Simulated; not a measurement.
LiF

Input file:

```
crystal:
  lattice:
    - [0.02014, 2.02407, 2.02407]
    - [2.02407, 0.02014, 2.02407]
    - [2.02407, 2.02407, 0.02014]
  atoms:
    - { symbol: Li, position: [0.0, 0.0, 0.0] }
    - { symbol: F, position: [0.5, 0.5, 0.5] }
kpoints:
  mp_grid: { grid: [10, 10, 10] }
scf:
  occupations: { method: fermi_dirac, width: 0.03 }
hamiltonian:
  xc: lda
  pseudopotentials: { kind: paw }
output:
  forces: true
  stress: true
  eigenvalues: true
  efg: { contact_densities: true }
  write_density: true
  write_potential: true
  elf: true
  volumetric_format: npy
```

Run with:

```sh
dft run input.yaml --threads 1 --pin off --max-ram 3072MiB --backend cpu --events-out ev --progress --plain --runs-dir out
```

Below, planes, directions and counts refer to the conventional cell (a = 2.83 Å, b = 2.83 Å, c = 7.05 Å, α = 90.00°, β = 90.00°, γ = 120.00°).

Space group R-3m; changed on purpose from its base cell (equal xy, yz and zx shear strains of +1 %, PAW files); computed pressure about −6 GPa in this cell.

All numbers below come from DFT, LDA, PAW with the program's default frozen-core files, scalar-relativistic.

In a PAW calculation such maps are meaningful between the atoms, not at the nuclei.

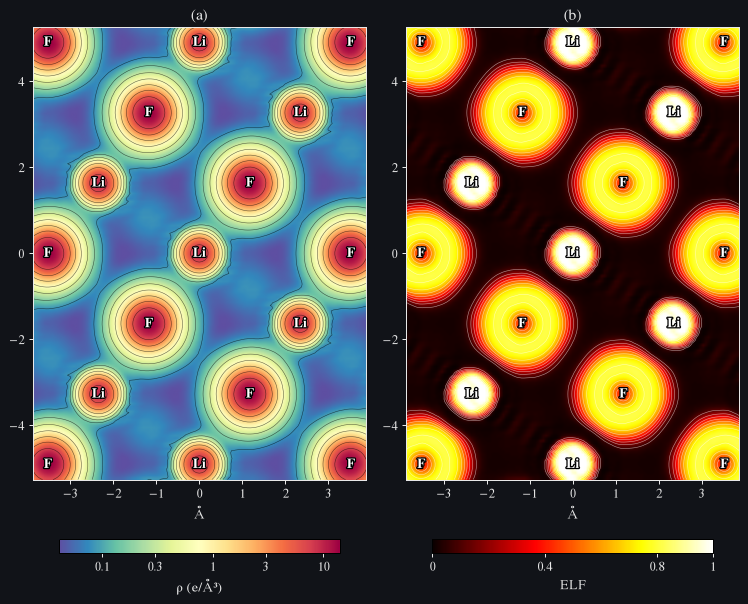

Figure 1. (a) valence electron density; (b) ELF on the (110) plane of the conventional cell.

**Describe what can be read from this map.**

The plane passes through Li and F nuclei. Li–F (2.01 Å): the density is about 0.27 e/Å³ at the midpoint; the ELF peaks at about 0.80 in the valence shell of F, 0.6 Å from its nucleus, and falls to about 0 next to Li (an ionic contact with no shared pair). Between the atoms the lowest density in this plane is 0.04 e/Å³. The features right at Li lie inside the PAW spheres, where the map follows smoothed inner orbitals and isn't to be read closely.

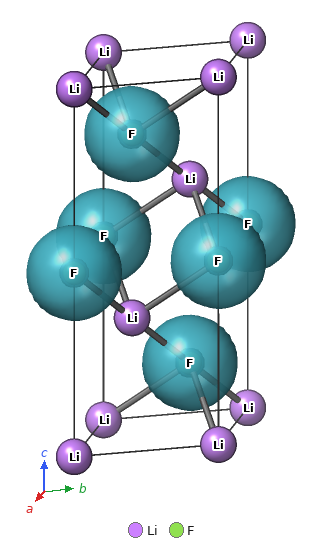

Figure 2. Isosurface of the ELF at 0.65 (cyan), seen slightly off an axis. Only the valence region is drawn (cores and ρ < 0.01 e/Å³ removed). Sticks mark near contacts.

**What do the ELF domains correspond to?**

At this value the surface marks out three regions wrapped around F (the valence shell of each), counted in one cell of 6 atoms. Regions shared between cells count once.

**Does the calculation make it a metal, or give it a gap?**

It is gapped, with a Kohn–Sham gap of 8.8 eV at the computed k-points (the band edges may lie off the mesh, which would make the gap smaller).

Cost: a run of the calculation behind this (2 atoms in its input) took 2.6 s of wall time on one thread of Arm Neoverse V1, with a peak memory of 0.29 GiB. The host was shared, and the program was a development build.
